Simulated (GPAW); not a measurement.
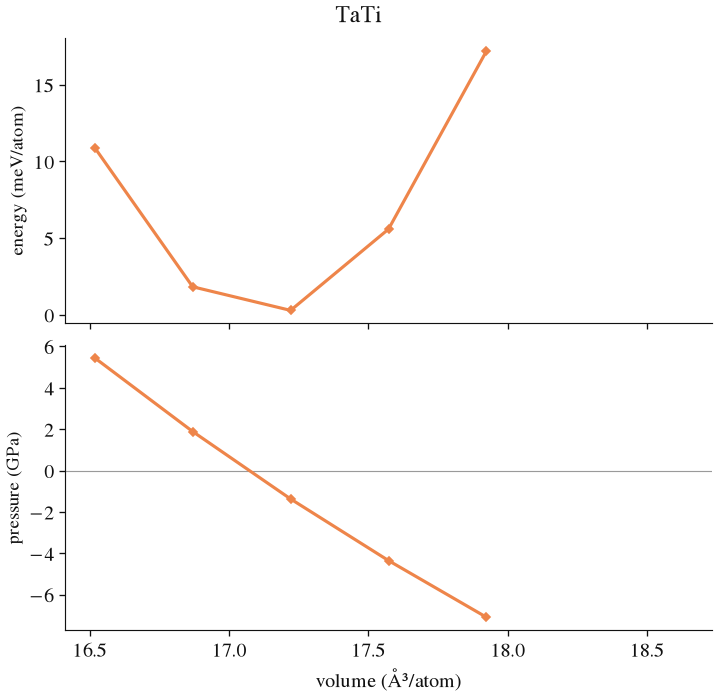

Plotted: energy and pressure against volume for TaTi, space group Cmmm (No. 65).

Starting cell:
```
CELL_PARAMETERS angstrom
1.63288 -2.29749 0.00000
1.63288 2.29749 0.00000
0.00000 0.00000 4.68413
ATOMIC_POSITIONS crystal
Ta 0.00000 0.00000 0.00000
Ti 0.50000 0.50000 0.50000
```

Computed with GPAW 26.7.0: PAW DFT in plane waves, on a grid or in atomic orbitals, no spin polarisation; energies at scaled volumes of the given cell, shape and fractions fixed, counted from the fit's minimum, third-order Birch-Murnaghan fit. Level: PBEsol.

| setting | value |
| --- | --- |
| k mesh | 10×10×6 |
| occupations | Fermi–Dirac |
| smearing width | 0.05 eV |
| potentials | PAW data sets made by gpaw setup for the functional |
| wave cutoff | 600 eV |
| program settings | basis pw |

The points at volume 18.28 Å³/atom and 18.63 Å³/atom are left out of the plot. What values does the calculation give there?

| volume (Å³/atom) | energy (meV/atom) | pressure (GPa) |
| --- | --- | --- |
| 18.28 | 34.55 | −9.58 |
| 18.63 | 57.16 | −11.87 |

Caveats: the atomic fractions, and in a volume scan the shape, are frozen while scaling, which makes layered, chain and framework solids too stiff.

Run time: the PBEsol equation of state behind this (2 atoms in its input) took 3.6 min of wall time on one thread of AMD EPYC 9R45 (Zen 5). The host was shared, so the time is rough.
